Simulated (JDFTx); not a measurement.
Re: geometry relaxation (part 1 of 2)

- system: Re (P6₃/mmc, 2 atoms in the cell)
- method: Kohn-Sham DFT of a periodic cell, PBE with D2, PseudoDojo-SR-PBE-0.5-standard, no spin polarisation (JDFTx 1.7.0 (patched build))

The structure derives from an entry of the Crystallography Open Database.

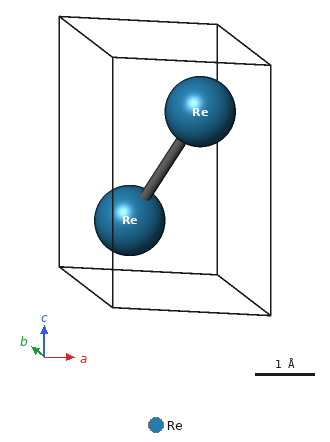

*The structure as given in the input (ball-and-stick view of the cell of the calculation, seen slightly off an axis).*

Near neighbours in the crystal (not all of them lie inside the picture): Re has 12 Re at 2.74 to 2.76 Å.

Summary:

- outcome: converged
- space group (tolerance 0.01 Å): P6₃/mmc (194)
- electrons treated: 30
- free energy: −4374.3956 eV
- Fermi energy: 25.045 eV
- gap on the k-point mesh: none (metallic)
- pressure: 0.00 GPa
- final volume: 28.55 Å³
- largest force (length of the vector) at the end: under 0.001 eV/Å
- final cell: a = 2.733 Å, b = 2.733 Å, c = 4.414 Å, α = 90.00°, β = 90.00°, γ = 120.00°
- hardware: 1 thread of Intel Xeon (Sapphire Rapids), 16 GiB of memory available, shared host

Notes:

Spin–orbit coupling is left out, which matters for Re.

Input:
```
lattice \
    5.2171558849    -2.6085779424     0.0000000000 \
    0.0000000000     4.5181895319     0.0000000000 \
    0.0000000000     0.0000000000     8.4247770088
coords-type Lattice
ion Re     0.6666666667     0.3333333333     0.7500000000 1
ion Re     0.3333333333     0.6666666667     0.2500000000 1

ion-species pseudo/Re.upf
elec-cutoff 36 288
elec-ex-corr gga-PBE
van-der-waals
kpoint-folding 11 11 6
elec-smearing Fermi 0.0018374661
elec-n-bands 22
electronic-SCF nIterations 100 energyDiffThreshold 1e-09
electronic-minimize nIterations 30 energyDiffThreshold 1e-7
forces-output-coords Cartesian
lattice-minimize nIterations 40 energyDiffThreshold 1e-6

dump-name run.$VAR
dump End Ecomponents EigStats BandEigs Kpoints Forces Stress ElecDensity Dtot KEdensity
```

Launched with:
```bash
jdftx -c 1 -i Re.in -o Re.out
```

What the program printed:
```
*************** JDFTx 1.7.0 (patched build) ***************

Input parsed successfully to the following command list (including defaults):
[... the input with its defaults ...]

---------- Setting up symmetries ----------

Found 24 point-group symmetries of the bravais lattice
Found 24 space-group symmetries with basis
Applied RMS atom displacement 3.01213e-10 bohrs to make symmetries exact.

---------- Initializing the Grid ----------
R =
[      5.21716     -2.60858            0  ]
[            0      4.51819            0  ]
[            0            0      8.42478  ]
unit cell volume = 198.59
G =
[    1.20433   0.695321         -0  ]
[          0    1.39064          0  ]
[          0         -0   0.745798  ]
Minimum fftbox size, Smin = [  40  40  68  ]
Chosen fftbox size, S = [  40  40  70  ]

---------- Initializing tighter grid for wavefunction operations ----------
R =
[      5.21716     -2.60858            0  ]
[            0      4.51819            0  ]
[            0            0      8.42478  ]
unit cell volume = 198.59
G =
[    1.20433   0.695321         -0  ]
[          0    1.39064          0  ]
[          0         -0   0.745798  ]
Minimum fftbox size, Smin = [  32  32  48  ]
Chosen fftbox size, S = [  32  32  48  ]

---------- Exchange Correlation functional ----------
Initalized PBE GGA exchange.
Initalized PBE GGA correlation.

---------- Setting up pseudopotentials ----------
Width of ionic core gaussian charges (only for fluid interactions / plotting) set to 0

Reading pseudopotential file 'pseudo/Re.upf':
  'Re' pseudopotential, 'PBE' functional
  Generated using ONCVPSP code by D. R. Hamann
  15 valence electrons, 4 orbitals, 8 projectors, 1001 radial grid points, with lMax = 3
    5S    l: 0   occupation:  2.0   eigenvalue: -3.132941
    5P    l: 1   occupation:  6.0   eigenvalue: -1.727613
    5D    l: 2   occupation:  5.0   eigenvalue: -0.197231
    6S    l: 0   occupation:  2.0   eigenvalue: -0.218419
  Core radius for overlap checks: 2.00 bohrs.

Initialized 1 species with 2 total atoms.

Folded 1 k-points by 11x11x6 to 726 k-points.

---------- Setting up k-points, bands, fillings ----------
Reduced to 64 k-points under symmetry.
Computing the number of bands and number of electrons
Calculating initial fillings.
nElectrons:  30.000000   nBands: 22   nStates: 64

----- Setting up reduced wavefunction bases (one per k-point) -----
average nbasis = 2048.842 , ideal nbasis = 2048.823

Initializing DFT-D2 calculator:
	Re:  C6:  815.23 Eh-a0^6  R0: 3.326 a0 (WARNING: beyond Grimme's data set)

---------- Setting up ewald sum ----------
Optimum gaussian width for ewald sums = 2.073595 bohr.
Real space sum over 1521 unit cells with max indices [  6  6  4  ]
Reciprocal space sum over 2057 terms with max indices [  5  5  8  ]

---------- Allocating electronic variables ----------
Initializing wave functions:  linear combination of atomic orbitals
Note: number of bands (22) exceeds available atomic orbitals (20)
Re pseudo-atom occupations:   s ( 2 2 )  p ( 6 )  d ( 5 )
	FillingsUpdate:  mu: +0.925578021  nElectrons: 30.000000
LCAOMinimize: Iter:   0  F: -160.6452613838705190  |grad|_K:  8.239e-05  alpha:  1.000e+00
	FillingsUpdate:  mu: +0.924756887  nElectrons: 30.000000
LCAOMinimize: Iter:   1  F: -160.6453468042472537  |grad|_K:  2.554e-06  alpha:  8.121e-01  linmin:  5.774e-03  cgtest: -4.800e-02
	FillingsUpdate:  mu: +0.924750331  nElectrons: 30.000000
LCAOMinimize: Iter:   2  F: -160.6453468827955646  |grad|_K:  3.603e-07  alpha:  7.798e-01  linmin:  1.227e-04  cgtest:  2.661e-02
	FillingsUpdate:  mu: +0.924752393  nElectrons: 30.000000
LCAOMinimize: Iter:   3  F: -160.6453468845890598  |grad|_K:  1.445e-08  alpha:  8.911e-01  linmin: -7.310e-03  cgtest:  6.420e-02
LCAOMinimize: Encountered beta<0, resetting CG.
LCAOMinimize: Converged (|Delta F|<1.000000e-06 for 2 iters).

--------- Lattice Minimization ---------

-------- Electronic minimization -----------
Will mix electronic density at each iteration.
	FillingsUpdate:  mu: +0.924752393  nElectrons: 30.000000
	FillingsUpdate:  mu: +0.906595132  nElectrons: 30.000000
SCF: Cycle:  0   F: -160.741104894035431   dF: -9.576e-02   |Residual|: 1.355e-01   |deigs|: 5.788e-02
	FillingsUpdate:  mu: +0.894274749  nElectrons: 30.000000
SCF: Cycle:  1   F: -160.753181525075519   dF: -1.208e-02   |Residual|: 4.992e-02   |deigs|: 2.230e-02
	FillingsUpdate:  mu: +0.887823711  nElectrons: 30.000000
SCF: Cycle:  2   F: -160.754871700555981   dF: -1.690e-03   |Residual|: 1.104e-02   |deigs|: 1.119e-02
	FillingsUpdate:  mu: +0.889094327  nElectrons: 30.000000
SCF: Cycle:  3   F: -160.754862079914858   dF: +9.621e-06   |Residual|: 6.183e-03   |deigs|: 2.746e-03
	FillingsUpdate:  mu: +0.888403633  nElectrons: 30.000000
SCF: Cycle:  4   F: -160.754894015201188   dF: -3.194e-05   |Residual|: 1.059e-03   |deigs|: 1.294e-03
	FillingsUpdate:  mu: +0.888313231  nElectrons: 30.000000
SCF: Cycle:  5   F: -160.754895680288740   dF: -1.665e-06   |Residual|: 5.669e-04   |deigs|: 2.111e-04
	FillingsUpdate:  mu: +0.888271109  nElectrons: 30.000000
SCF: Cycle:  6   F: -160.754895793991579   dF: -1.137e-07   |Residual|: 2.370e-04   |deigs|: 5.933e-05
	FillingsUpdate:  mu: +0.888278481  nElectrons: 30.000000
SCF: Cycle:  7   F: -160.754895819107617   dF: -2.512e-08   |Residual|: 2.053e-04   |deigs|: 1.717e-05
	FillingsUpdate:  mu: +0.888290732  nElectrons: 30.000000
SCF: Cycle:  8   F: -160.754895838748553   dF: -1.964e-08   |Residual|: 1.090e-04   |deigs|: 2.573e-05
	FillingsUpdate:  mu: +0.888304303  nElectrons: 30.000000
SCF: Cycle:  9   F: -160.754895848096510   dF: -9.348e-09   |Residual|: 5.049e-06   |deigs|: 2.656e-05
	FillingsUpdate:  mu: +0.888303083  nElectrons: 30.000000
SCF: Cycle: 10   F: -160.754895848331529   dF: -2.350e-10   |Residual|: 1.018e-05   |deigs|: 5.324e-06
	FillingsUpdate:  mu: +0.888303999  nElectrons: 30.000000
SCF: Cycle: 11   F: -160.754895848442715   dF: -1.112e-10   |Residual|: 4.206e-06   |deigs|: 4.279e-06
SCF: Converged (|Delta E|<1.000000e-09 for 2 iters).

Setting wave functions to eigenvectors of Hamiltonian
# Lattice vectors:
R =
[      5.21716     -2.60858            0  ]
[            0      4.51819            0  ]
[            0            0      8.42478  ]
unit cell volume = 198.59

# Strain tensor in Cartesian coordinates:
[            0            0            0  ]
[            0            0            0  ]
[            0            0            0  ]

# Stress tensor in Cartesian coordinates [Eh/a0^3]:
[  0.000384606            0            0  ]
[            0  0.000384606            0  ]
[            0            0  0.000383048  ]

# Ionic positions in lattice coordinates:
ion Re   0.666666666666667   0.333333333333333   0.750000000000000 1
ion Re   0.333333333333333   0.666666666666667   0.250000000000000 1

# Forces in Cartesian coordinates:
force Re   0.000000000000000   0.000000000000000   0.000000000000000 1
force Re  -0.000000000000000   0.000000000000000   0.000000000000000 1

# Energy components:
   Eewald =     -140.3307852689922015
       EH =       18.9585746570354488
     Eloc =      -72.7931239833510233
      Enl =        7.6471329702517385
     EvdW =       -0.0782019434716371
      Exc =      -34.6406949195158873
 Exc_core =       12.9110095610941098
       KE =       47.5717017532494708
-------------------------------------
     Etot =     -160.7543871736999677
       TS =        0.0005086747427500
-------------------------------------
        F =     -160.7548958484427146

LatticeMinimize: Iter:   0  F: -160.754895848442715  |grad|_K:  2.264e-02

#--- Lowdin population analysis ---
# oxidation-state Re +0.145 +0.145

-------- Electronic minimization -----------
Will mix electronic density at each iteration.
	FillingsUpdate:  mu: +0.888303999  nElectrons: 30.000000
	FillingsUpdate:  mu: +0.895245133  nElectrons: 30.000000
SCF: Cycle:  0   F: -160.755354221359937   dF: -2.516e-05   |Residual|: 9.179e-04   |deigs|: 1.185e-05
	FillingsUpdate:  mu: +0.895288775  nElectrons: 30.000000
SCF: Cycle:  1   F: -160.755354435535224   dF: -2.142e-07   |Residual|: 4.638e-04   |deigs|: 6.224e-05
	FillingsUpdate:  mu: +0.895323425  nElectrons: 30.000000
SCF: Cycle:  2   F: -160.755354471464500   dF: -3.593e-08   |Residual|: 4.649e-05   |deigs|: 4.494e-05
	FillingsUpdate:  mu: +0.895318287  nElectrons: 30.000000
SCF: Cycle:  3   F: -160.755354475374475   dF: -3.910e-09   |Residual|: 1.733e-05   |deigs|: 9.565e-06
	FillingsUpdate:  mu: +0.895319005  nElectrons: 30.000000
SCF: Cycle:  4   F: -160.755354475934439   dF: -5.600e-10   |Residual|: 7.633e-06   |deigs|: 1.681e-06
	FillingsUpdate:  mu: +0.895318773  nElectrons: 30.000000
SCF: Cycle:  5   F: -160.755354476048296   dF: -1.139e-10   |Residual|: 1.127e-06   |deigs|: 1.408e-06
SCF: Converged (|Delta E|<1.000000e-09 for 2 iters).

Setting wave functions to eigenvectors of Hamiltonian
# Lattice vectors:
R =
[      5.20545     -2.60272            0  ]
[ -1.29551e-13      4.50805            0  ]
[            0            0      8.40595  ]
unit cell volume = 197.258

# Strain tensor in Cartesian coordinates:
[  -0.00224389 -2.49108e-14            0  ]
[ -2.48317e-14  -0.00224389            0  ]
[            0            0   -0.0022348  ]

# Stress tensor in Cartesian coordinates [Eh/a0^3]:
[  0.000304527            0            0  ]
[            0  0.000304527            0  ]
[            0            0  0.000302918  ]

# Ionic positions in lattice coordinates:
ion Re   0.666666666666667   0.333333333333333   0.750000000000000 1
ion Re   0.333333333333333   0.666666666666667   0.250000000000000 1

# Forces in Cartesian coordinates:
force Re  -0.000000000000000  -0.000000000000000  -0.000000000000000 1
force Re  -0.000000000000000   0.000000000000000   0.000000000000000 1

# Energy components:
   Eewald =     -140.6459577969902455
       EH =       18.8460399593791585
     Eloc =      -72.3864075743976230
      Enl =        7.6489486499711994
     EvdW =       -0.0789841122251958
      Exc =      -34.6513979937493062
 Exc_core =       12.9110097873971572
       KE =       47.6018935369556715
-------------------------------------
     Etot =     -160.7548555436591755
       TS =        0.0004989323891093
-------------------------------------
        F =     -160.7553544760482964

LatticeMinimize: Iter:   1  F: -160.755354476048296  |grad|_K:  1.780e-02  alpha:  1.000e+00  linmin: -1.000e+00

#--- Lowdin population analysis ---
# oxidation-state Re +0.143 +0.143
```
